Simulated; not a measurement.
Given this structure:

```cif
data_structure
_symmetry_space_group_name_H-M 'P 1'
_symmetry_Int_Tables_number 1
_cell_length_a 3.1054
_cell_length_b 9.4044
_cell_length_c 4.5260
_cell_angle_alpha 90.000
_cell_angle_beta 90.000
_cell_angle_gamma 90.000
_cell_volume 132.18
loop_
_atom_site_label
_atom_site_type_symbol
_atom_site_fract_x
_atom_site_fract_y
_atom_site_fract_z
_atom_site_occupancy
C1 C 0.00000 0.00000 0.80637 1
Si1 Si 0.00000 0.68336 0.71923 1
Si2 Si 0.50000 0.81664 0.21923 1
C2 C 0.00000 0.84866 0.97224 1
Si3 Si 0.50000 0.00000 0.56068 1
C3 C 0.00000 0.15134 0.97224 1
C4 C 0.50000 0.50000 0.30637 1
Si4 Si 0.50000 0.18336 0.21923 1
Si5 Si 0.00000 0.31664 0.71923 1
C5 C 0.50000 0.34866 0.47224 1
Si6 Si 0.00000 0.50000 0.06068 1
C6 C 0.50000 0.65134 0.47224 1
```

**Interpret the file: composition, symmetry and coordination.**

The stoichiometry is SiC. The atoms follow space group Imm2 (No. 44); the Bravais lattice is body-centred orthorhombic. Cell content 6 Si, 6 C; Z = 6. Si takes two kinds of site: 4d with three C and one Si in a distorted tetrahedral arrangement (1.93 to 1.94 Å to C, 2.32 Å to Si); 2b with two C and two Si in a distorted tetrahedral arrangement (1.91 Å to C, 2.32 Å to Si). C takes two kinds of site: 2a with two C and two Si in a distorted tetrahedral arrangement (1.61 Å to C, 1.91 Å to Si); 4d with three Si and one C in a distorted tetrahedral arrangement (1.93 to 1.94 Å to Si, 1.61 Å to C). The bonds build a three-dimensional framework.

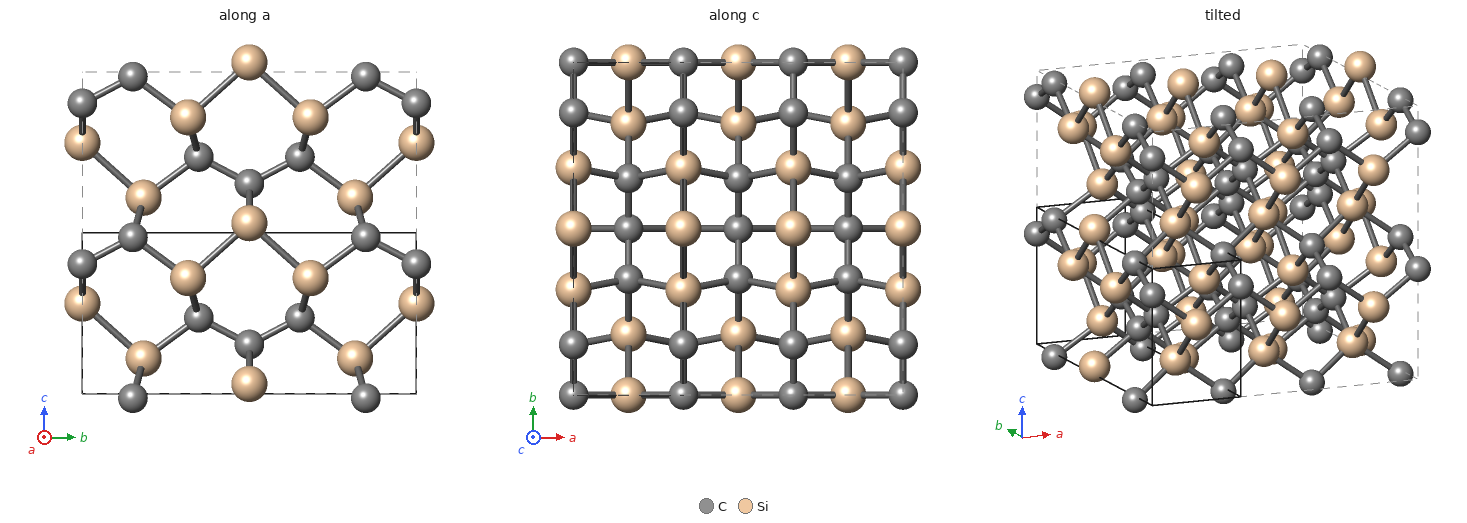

The image is a ball-and-stick drawing of a crystal, viewed along the a axis, along the c axis and slightly off an axis. The conventional unit cell (solid box) is repeated to 3×1×2 cells.

The structure was taken from a structure listed in the Materials Project, with elements exchanged, so it need not be a known form of the compound. Earlier steps of the study may have refined or changed the cell and positions. It was run through an electronic-structure code as a DFT input.

The run behind this (6 atoms in its input, 2 SCF iterations) needed 51 s on one thread of Arm Neoverse N1, with a peak memory of 0.47 GiB. The command was `dft run input.yaml --threads 1 --pin off --max-ram 2560MiB --backend cpu --events-out ev --progress --plain --runs-dir out`. The host was shared, and the program was a development build.
